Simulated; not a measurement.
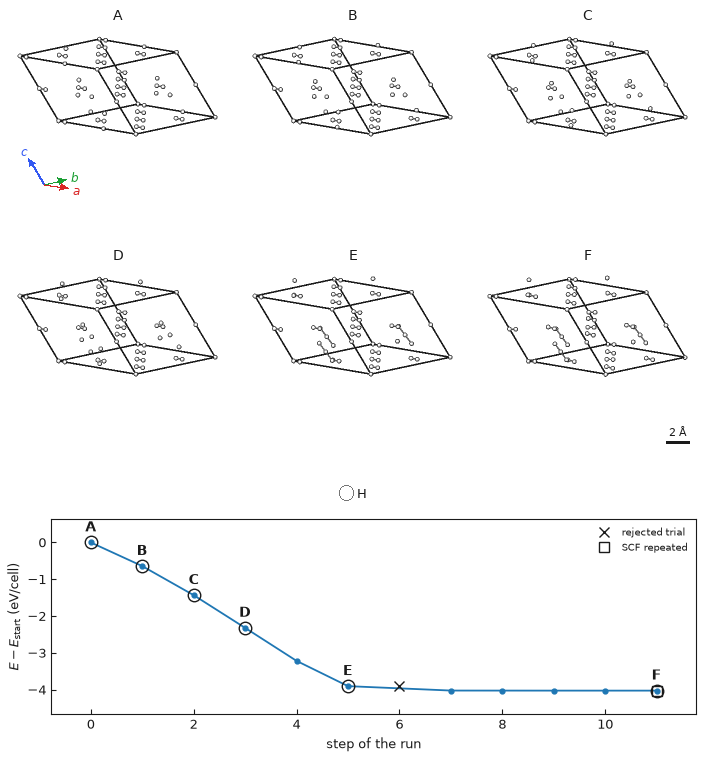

Frames of a relaxation of a defect cell of composition H (started half-way along a vacancy jump, in the symmetry of that start), marked on the history of the run. Style: ball-and-stick. Shown: the conventional cell (2 times the calculation's cell) (origin shifted), from a free direction. Lengths and directions refer to the drawn axes.

Level of theory: DFT PBE, scalar-relativistic, plane waves, PAW. Settings: plane-wave cutoff 420 eV; k-point mesh 4 × 4 × 4; occupations gaussian; smearing width 0.05 eV; no spin polarisation; atoms relaxed in a fixed cell; force threshold 0.02 eV/Å; at most 60 steps.

Describe the path.

Answer. The energy falls by 4.024 eV per cell of the calculation in 9 accepted moves (11 points after the start). The largest force component goes from 1.1 to 0.019 eV/Å. The line search rejected the trial step at point 6 of the run, counted from 0. 1 step only repeated the SCF at the same geometry. The largest moves, 1.07 Å, are those of H atoms. The lattice vectors keep their values. Near-neighbour distances that change, for instance: H–H 2.006 → 0.934 Å. Cost: 18 s on 4 threads of Intel(R) Xeon(R) Platinum 8488C (Sapphire Rapids), with other jobs on the host, peak memory 0.6 GiB. From step 0 to 1: H atoms move most (0.19 Å), energy −0.641 eV per cell of the calculation. From step 1 to 2: H atoms move most (0.20 Å), energy −0.790 eV per cell of the calculation. From step 2 to 3: H atoms move most (0.20 Å), energy −0.887 eV per cell of the calculation. From step 3 to 5: H atoms move most (0.39 Å), energy −1.583 eV per cell of the calculation. From step 5 to 11: H atoms move most (0.10 Å), energy −0.122 eV per cell of the calculation.

| step | E − E(0), meV/atom | largest force component, eV/Å | note |
| --- | --- | --- | --- |
| 0 | 0.00 | 1.1315 |  |
| 1 | -42.76 | 1.4106 |  |
| 2 | -95.44 | 1.6423 |  |
| 3 | -154.60 | 1.7631 |  |
| 4 | -214.37 | 1.6275 |  |
| 5 | -260.12 | 0.8594 |  |
| 6 | -259.16 | 1.2505 | rejected |
| 7 | -268.12 | 0.0824 |  |
| 8 | -268.18 | 0.0453 |  |
| 9 | -268.23 | 0.0474 |  |
| 10 | -268.24 | 0.0192 |  |
| 11 | -268.24 | 0.0192 | same geometry, SCF repeated |

Limits of the set-up: the periodic images lie only 7.0 Å apart, so the values are limited by the cell's size.
